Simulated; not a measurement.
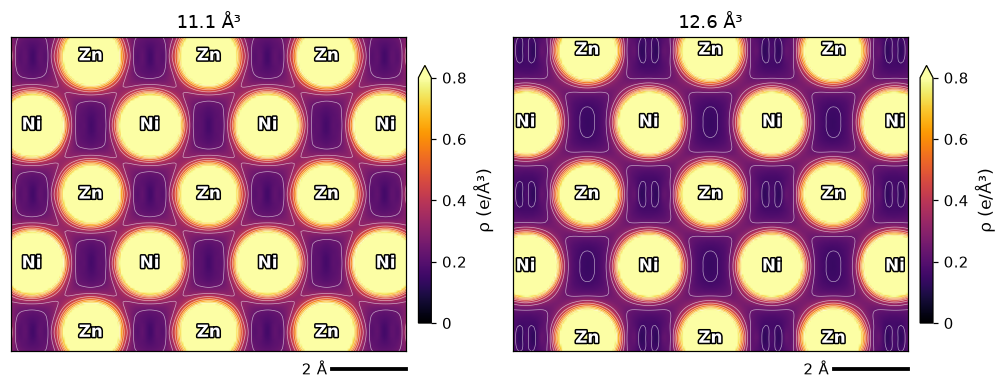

ZnNi. The valence pseudo-density of cells scaled evenly to different volumes (given per atom above each panel), on the (110) plane of each (indices in the axes of the cell below), at one length scale and on one colour scale.

Computed without spin polarisation.

Computed with an electronic-structure code, DFT PBEsol, scalar-relativistic, plane waves, PAW.

In a PAW calculation such maps are meaningful between the atoms, not at the nuclei.

The largest cell:

```xyz
2
Lattice="2.7537 0.0000 0.0000 0.0000 2.7537 0.0000 0.0000 0.0000 3.3271" Properties=species:S:1:pos:R:3 pbc="T T T"
Zn    1.3768    1.3768    1.6635
Ni    0.0000    0.0000    0.0000
```

| volume (Å³/atom) | Zn–Ni contact in the plane (Å) | ρ at its midpoint (e/Å³) | pressure (GPa) | 
| --- | --- | --- | --- |
| 11.12 | 2.456 | 0.326 | 5.6 | 
| 11.47 | 2.481 | ? | ? | 
| 12.61 | 2.561 | 0.270 | −13.1 | 

What values belong in the row with question marks?

Over the known rows ln ρ falls by 1.80 per Å of Zn–Ni distance (the line through the two), which gives 0.312 e/Å³ at 2.481 Å; the calculation gives 0.312 e/Å³. For the pressure, a straight line in volume between the neighbouring rows gives 1.2 GPa; the calculation gives 0.0, lower because pressure rises ever faster on compression.

Wall times with 2 atoms in the input: PBEsol fixed-volume relaxation (2 runs), 17 to 26 s each; PBEsol cell relaxation, 35 s. They ran on one thread of various Arm Neoverse and Intel Xeon processors. This isn't a like-for-like benchmark. The hosts were shared, so the times are rough. The program was a development build.
